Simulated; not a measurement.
System: SnAu, space group P6_3/mmc (No. 194).

The given structure:
```xyz
4
Lattice="4.3140 0.0000 0.0000 -2.1570 3.7360 0.0000 0.0000 0.0000 5.5120" Properties=species:S:1:pos:R:3 pbc="T T T"
Sn    0.0000    2.4907    1.3780
Sn    2.1570    1.2453    4.1340
Au    0.0000    0.0000    0.0000
Au    0.0000    0.0000    2.7560
```

Calculation: volume and cell lengths of one structure relaxed by several density functionals; plane waves with PAW datasets, Γ-centred k mesh. All runs: no spin polarisation.

- occupations: Gaussian
- smearing width: 0.1 eV

The space group named is that of the starting cell.

Predict the volume by functional. The cases: PBE+D3(BJ); LDA; PBE.

LDA gives 21.98 Å³/atom, PBE+D3(BJ) 22.90 Å³/atom and PBE 23.92 Å³/atom.

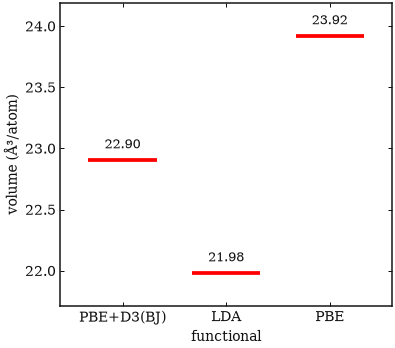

Time and hardware: 3 of the runs behind this (inputs of 4 atoms) took 21 to 93 s of wall time each, on 1 to 2 threads of AMD EPYC 7R43 (Zen 3) or Intel Xeon 6975P-C (Granite Rapids). The hosts were shared, so the times are rough. The program was a development build.
